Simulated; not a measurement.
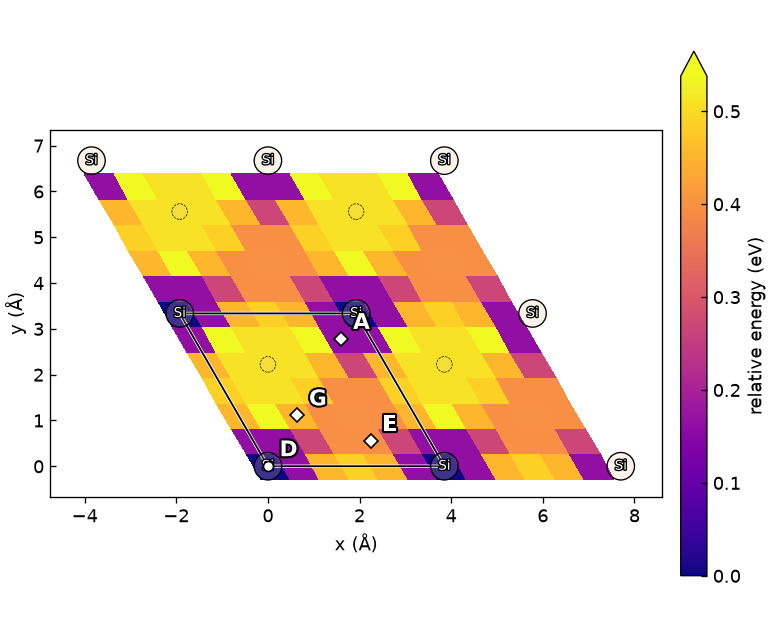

CO on a Si(001) slab cut from the P6_3/mmc phase, its upper half relaxed before the scan (24 atoms of substrate and one adsorbate in a 2 × 2 cell). CO is moved over the surface cell; relaxed at each place: the height of the adsorbate's atoms; substrate rigid; the origin of the map has the adsorbate above Si21. Places are given modulo a cell vector. The map is drawn in real space over the plane of the surface. The scan uses a 6 × 6 grid; 10 points were computed and 26 follow by symmetry. Places are given in fractions of the 1 × 1 surface cell. Energies: eV, counted from the lowest grid point. The relaxed height changes by up to 1.8 Å between neighbouring points. Theory: DFT PBE, scalar-relativistic, plane waves, PAW. Settings: cutoff 420 eV, k-mesh 6×6×1, gaussian smearing 0.05 eV, no spin polarisation.

The picture shows one coloured cell a grid point, labelled circles for the atoms of the top layer and small ones for the second layer, the outline of one cell of the 2 × 2 shown, one colour for all values above the top of the scale, lettered points.

**Rank the lettered points by energy, lowest first.**

D (0.000 eV), A (0.165 eV), E (0.395 eV), G (0.452 eV).

PAW datasets: the set soft_1.

Cost: the run behind this (26 atoms in its input) needed 59 min (wall time) on 2 threads of Intel Xeon 6975P-C (Granite Rapids). Command: `dft run input.yaml --threads 2 --pin off --max-ram 6144MiB --backend cpu --events-out ev --progress --plain --runs-dir out`. The host was shared with other jobs. The program was a development build.
